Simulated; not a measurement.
## Two runs on Ti

System: Ti (I4/mmm, 1 atom in the cell).
Method of the first run: DFT PBE, scalar-relativistic, plane waves, PAW, PAW set soft_1, no spin polarisation.

The structure derives from an entry of the Crystallography Open Database. Text and figures count atoms from 1; the logs count them from 0 in places.

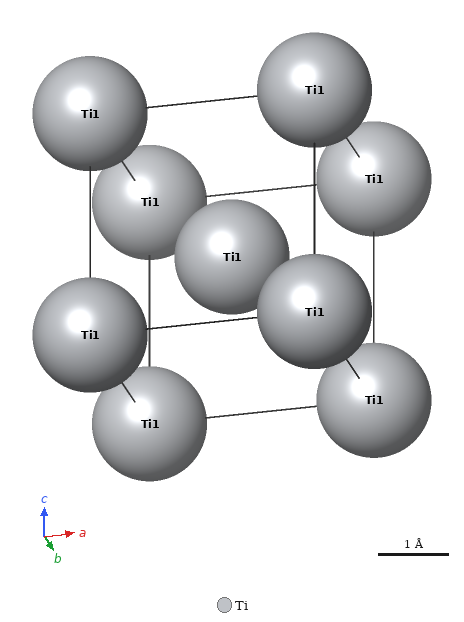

**Figure 1.** The structure as given in the input (spheres-only view of the cell 2 times as large as that of the calculation, set on its symmetry axes, seen at an oblique angle; atoms are numbered from 1 in the order of the input).

**The input, the first run**
```yaml
crystal:
  lattice:
    - [0.0, 2.3665164302, 1.7377330147]
    - [2.3665164302, 0.0, 1.7377330147]
    - [2.3665164302, 2.3665164302, 0.0]
  atoms:
    - { symbol: Ti, position: [0.0, 0.0, 0.0] }
basis:
  ecutwfc: 520.0
kpoints:
  mp_grid: { grid: [20, 20, 20] }
hamiltonian:
  xc: pbe
  pseudopotentials: { kind: paw, paw: { folder: soft_1 } }
scf:
  occupations: { method: gaussian, width: 0.15 }
output:
  forces: true
  stress: true
  eigenvalues: true
  write_density: true
  write_potential: true
  elf: true
  volumetric_format: npy
```

Command:
```bash
dft run input.yaml --threads 1 --pin off --max-ram 2048MiB --backend cpu --events-out ev --progress --plain --runs-dir out
```

Hardware: 1 thread of Arm Neoverse N1, 98 GiB of memory available, shared host.

**Output, shortened to warnings, some set-up lines, iterations and results (the first run)**
```
Basis set: ecut = 520 eV, 539 PW (Γ), exchange–correlation on 48×48×50 points (8 copies of the dense FFT grid, shifted against one another)
Symmetry: 16 space group operations
k-points: 641 of 8000
Initial density: superposition of atomic densities (chi_scale 0.1, normalization cell)
[...]
SCF iter   1: F=—  HF=-2499.690306 eV  |F-HF|=—  |Δ(HF+E_count)|=         —  Δρ=5.57e-2  dr2=6.92e-1  ethr=3.10e-3  ⟨swp⟩=4.4  Hψ=33685  notcnv=0
SCF iter   2: F=—  HF=-2499.532360 eV  |F-HF|=—  |Δ(HF+E_count)|=   1.58e-1  Δρ=2.50e-2  dr2=9.99e-2  ethr=3.10e-3  ⟨swp⟩=2.9  Hψ=17844  notcnv=0  defer=37
SCF iter   3: F=—  HF=-2499.496675 eV  |F-HF|=—  |Δ(HF+E_count)|=   3.57e-2  Δρ=3.92e-3  dr2=2.46e-3  ethr=8.32e-4  ⟨swp⟩=3.0  Hψ=12754  notcnv=0  defer=37
SCF iter   4: F=—  HF=-2499.495517 eV  |F-HF|=—  |Δ(HF+E_count)|=   1.16e-3  Δρ=6.91e-4  dr2=5.66e-5  ethr=2.05e-5  ⟨swp⟩=2.0  Hψ=9345  notcnv=0  defer=37
SCF iter   5: F=—  HF=-2499.495501 eV  |F-HF|=—  |Δ(HF+E_count)|=   1.59e-5  Δρ=6.36e-5  dr2=4.73e-7  ethr=4.72e-7  ⟨swp⟩=2.8  Hψ=10749  notcnv=0  defer=37
SCF iter   6: F=-2499.495501 eV  HF=-2499.495501 eV  |F-HF|=1.21e-9  |Δ(HF+E_count)|=   6.63e-8  Δρ=4.01e-6  dr2=1.22e-9  ethr=8.33e-10  ⟨swp⟩=7.9  Hψ=39370  notcnv=0
SCF 1 converged in 6 iterations: F = -2499.495501 eV  dr2 = 1.22e-9
SCF converged after 6 iterations
Free energy (F): -2499.495501 eV
Harris-Foulkes:  -2499.495501 eV  (|F-HF|=1.21e-9)
Internal energy: -2499.464373 eV  (E = F + TS)
E sigma→0 (E₀):  -2499.479937 eV
Entropy (-TS):   -0.031128 eV (-31.128 meV/atom)
Fermi energy:    11.369278 eV
--- Per-component energies (eV) ---
  E_band       = -179.584251
  E_kinetic    = 278.518266
  E_local      = -935.106472  (includes V_loc(G=0)·N_el)
  E_nonlocal   = 60.338160
  E_hartree    = 366.939307
  E_xc         = -115.110651
  E_vxc        = -144.033383  (∫ρ·V_xc dr)
  E_paw        = -1041.780092  (= ΣΔE_a)
  E_vpaw       = -173.180410  (= ΣTr[D̂ρ^β])
  E_aug_tail   = -0.000029  (compensation charges beyond the density's cutoff)
  E_ewald      = -1113.262861
  E_smearing   = -0.031128  (= −TS)
  E_closure    = 0.000000  (closes the sum)
  Σ components = -2499.495501   (vs F -2499.495501, Δ=0.00e0)
--- Forces (eV/Å), atoms counted from 1 ---
  atom   1  Ti    -0.00000000     0.00000000     0.00000000
  max |Σ_I F_I| component: 1.85e-32 eV/Å
--- Stress (GPa, compression-positive) ---
      -10.631988       0.000000       0.000000
        0.000000     -10.631988       0.000000
        0.000000       0.000000      -9.649404
  P = ⅓ Tr σ = -10.3045 GPa (-103.045 kbar)
```

For the second run the input was changed thus:
```diff
-  occupations: { method: gaussian, width: 0.15 }
+  occupations: { method: tetrahedron }
-  write_density: true
-  write_potential: true
-  elf: true
-  volumetric_format: npy
```

Predict how the results change.

The total energy of the second run is 0.41 meV per atom lower, which comes with the changed settings and measures no stability. The pressure goes from −10.30 to −10.49 GPa. The number of SCF iterations is the same.

**Output, shortened to warnings, some set-up lines, iterations and results (the second run)**
```
Warning: output.forces, output.stress, relax.cell or npt_langevin: where a Kohn–Sham band that disperses or a degenerate level is filled in part under the method tetrahedron, the forces or the stress that this run publishes need not agree with its energy (scf.occupations.method in the input reference, under Limitations); prefer a smearing scheme for the forces or the stress
Basis set: ecut = 520 eV, 539 PW (Γ), exchange–correlation on 48×48×50 points (8 copies of the dense FFT grid, shifted against one another)
Symmetry: 16 space group operations
k-points: 641 of 8000
Initial density: superposition of atomic densities (chi_scale 0.1, normalization cell)
[...]
SCF iter   1: F=—  HF=-2499.675183 eV  |F-HF|=—  |Δ(HF+E_count)|=         —  Δρ=5.58e-2  dr2=6.96e-1  ethr=3.10e-3  ⟨swp⟩=4.4  Hψ=33235  notcnv=0
SCF iter   2: F=—  HF=-2499.517558 eV  |F-HF|=—  |Δ(HF+E_count)|=   1.58e-1  Δρ=2.51e-2  dr2=1.01e-1  ethr=3.10e-3  ⟨swp⟩=2.9  Hψ=17771  notcnv=0  defer=103
SCF iter   3: F=—  HF=-2499.481507 eV  |F-HF|=—  |Δ(HF+E_count)|=   3.61e-2  Δρ=3.90e-3  dr2=2.49e-3  ethr=8.42e-4  ⟨swp⟩=3.1  Hψ=12695  notcnv=0  defer=103
SCF iter   4: F=—  HF=-2499.480371 eV  |F-HF|=—  |Δ(HF+E_count)|=   1.14e-3  Δρ=6.96e-4  dr2=5.84e-5  ethr=2.07e-5  ⟨swp⟩=2.1  Hψ=9823  notcnv=0  defer=103
SCF iter   5: F=—  HF=-2499.480348 eV  |F-HF|=—  |Δ(HF+E_count)|=   2.37e-5  Δρ=5.85e-5  dr2=3.29e-7  ethr=4.86e-7  ⟨swp⟩=3.1  Hψ=12787  notcnv=0  defer=103
SCF iter   6: F=-2499.480348 eV  HF=-2499.480348 eV  |F-HF|=3.21e-9  |Δ(HF+E_count)|=   5.08e-7  Δρ=6.64e-6  dr2=4.11e-9  ethr=8.33e-10  ⟨swp⟩=4.5  Hψ=19875  notcnv=0
SCF 1 converged in 6 iterations: F = -2499.480348 eV  dr2 = 4.11e-9
SCF converged after 6 iterations
Stability not checked: this state was not tested for a lower state beside it, because cold or Methfessel-Paxton smearing, or corrected tetrahedra, fill the levels in a way that the test cannot read (fill_not_monotonic; see scf.lower_state_search)
Free energy (F): -2499.480348 eV
Harris-Foulkes:  -2499.480348 eV  (|F-HF|=3.21e-9)
Internal energy: -2499.480346 eV  (E = F + TS)
E sigma→0 (E₀):  -2499.480348 eV
Entropy (-TS):   -0.000003 eV (-0.003 meV/atom)
Fermi energy:    11.367563 eV
--- Per-component energies (eV) ---
  E_band       = -179.622268
  E_kinetic    = 278.499750
  E_local      = -935.074812  (includes V_loc(G=0)·N_el)
  E_nonlocal   = 60.327854
  E_hartree    = 366.915882
  E_xc         = -115.110971
  E_vxc        = -144.033820  (∫ρ·V_xc dr)
  E_paw        = -1041.775157  (= ΣΔE_a)
  E_vpaw       = -173.174080  (= ΣTr[D̂ρ^β])
  E_aug_tail   = -0.000029  (compensation charges beyond the density's cutoff)
  E_ewald      = -1113.262861
  E_smearing   = -0.000003  (= −TS)
  E_closure    = -0.000000  (closes the sum)
  Σ components = -2499.480348   (vs F -2499.480348, Δ=0.00e0)
--- Forces (eV/Å), atoms counted from 1 ---
  atom   1  Ti    -0.00000000     0.00000000     0.00000000
  max |Σ_I F_I| component: 3.08e-32 eV/Å
--- Stress (GPa, compression-positive) ---
      -10.744050       0.000000       0.000000
        0.000000     -10.744050       0.000000
        0.000000       0.000000      -9.968460
  P = ⅓ Tr σ = -10.4855 GPa (-104.855 kbar)
```

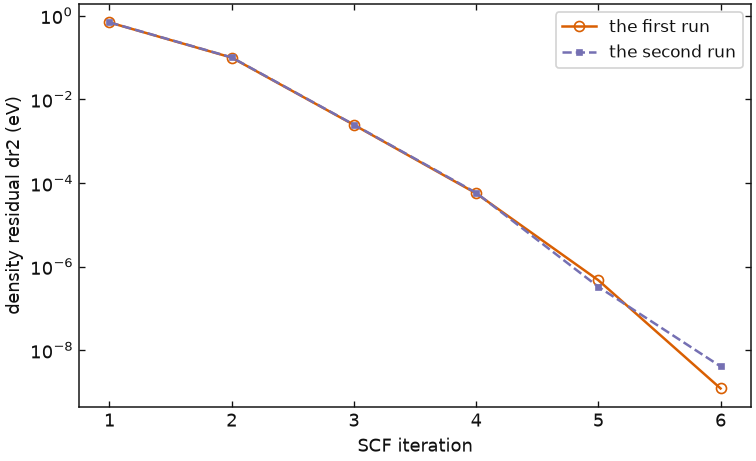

**Figure 2.** Convergence of the two runs: density residual dr2 against the SCF iteration. The first run takes 6 iterations in all, and the second run takes 6.

**The two runs side by side**

| quantity | the first run | the second run |
| --- | --- | --- |
| outcome | converged | converged |
| free energy per atom (eV) | −2499.4955 | −2499.4803 |
| energy per atom, smearing taken to zero (eV) | −2499.4799 | −2499.4803 |
| gap on the mesh (eV) | 0.00 | 0.00 |
| pressure (GPa) | −10.30 | −10.49 |
| largest force (eV/Å) | 0.000 | 0.000 |
| SCF iterations | 6 | 6 |
| irreducible k-points | 641 | 641 |
| plane waves at Γ | 539 | 539 |
| wall time (shared host) | 21 s | 16 s |

For the first run: The cell is under a tension of 10.3 GPa at this level, so it is not at its volume of zero pressure. For the second run: Warnings: forces and stress from tetrahedron occupations may miss the slope of the energy. The cell is under a tension of 10.5 GPa at this level, so it is not at its volume of zero pressure.
